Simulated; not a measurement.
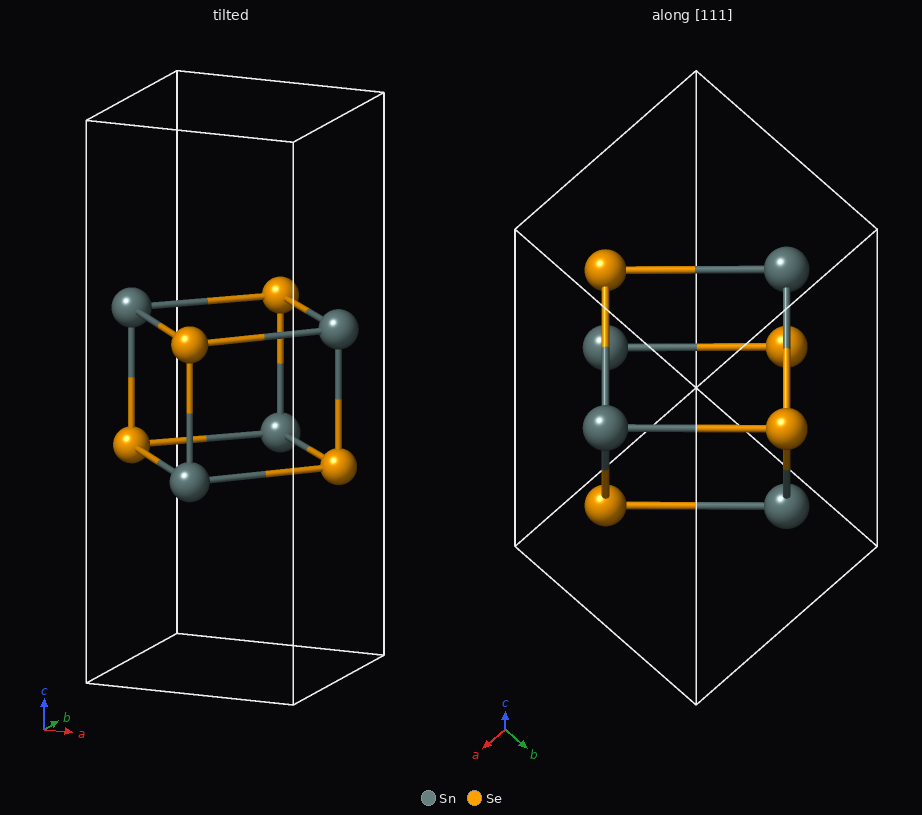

Drawn in the ball-and-stick manner and seen slightly off an axis and along [111]. Thin lines show the simulation cell, with boundary atoms drawn in all their periodic places.

Caption:

Its composition is SnSe. In the cell are 2 Sn, 2 Se, which makes 2 formula units. About every Sn there are five Se in a distorted square pyramidal arrangement. Se is linked to five Sn in a distorted square pyramidal arrangement. The contacts within bonding distance build SnSe layers parallel to (001).

The structure was taken from a structure listed in the Materials Project. The cell was then strained or its atoms displaced on purpose. The program was used for an electronic-structure calculation on it.

Time and hardware: the LDA single point behind this (4 atoms in its input) took 9.2 s of wall time on 2 threads of Arm Neoverse V1, with a peak memory of 0.51 GiB. The host was shared, so the time is rough. The program was a development build.
